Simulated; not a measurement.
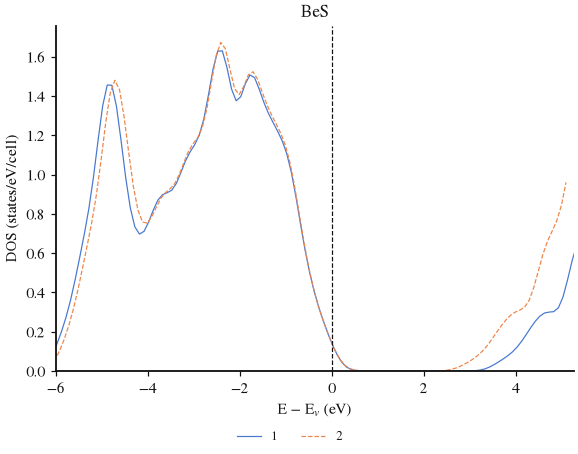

Total densities of states of zincblende BeS, space group F-43m, 2 atoms in the primitive cell (cubic a = 4.850 Å), by two methods on the same cell. The DOS curves are built from the levels of the k mesh with Gaussians 0.55 eV wide, which also blur the band edges; ripples of that width can come from the mesh. Each is counted from its own valence-band top.

Which curve is which? The methods: r2SCAN, LDA (LAPW).

Answer. 1 is r2SCAN; 2 is LDA (LAPW). r2SCAN gives a gap of 3.56 eV and LDA (LAPW) gives a gap of 2.90 eV.

Settings. r2SCAN: built-in PAW, no spin polarisation, no spin-orbit coupling, 9×9×9 k mesh, 500 eV cutoff, Fermi-Dirac smearing of 0.05 eV. LDA (LAPW): all-electron LAPW, no spin polarisation, no spin-orbit coupling, 9×9×9 k mesh, Fermi-Dirac smearing of 0.05 eV.

Gaps are the smallest over all k points computed. The two runs differ in basis as well. LDA, GGA and most meta-GGA functionals understate gaps. r2SCAN: the k mesh misses the band edges, so the gap on the mesh is wider than the one along the path. r2SCAN: the PAW data sets were made with another functional. LDA (LAPW): the mesh misses the band edges, which the band path finds closer together.

Wall-clock times with 2 atoms in the input: r2SCAN band structure, 3.6 s on 2 threads; LDA band structure, 6.3 s on one thread. They ran on Arm Neoverse V1. Launch command of the longer: `dft run input.yaml --threads 1 --pin off --max-ram 3072MiB --backend cpu --events-out ev --progress --plain --runs-dir out`. This isn't a like-for-like benchmark. The hosts were shared, and the program was a development build.
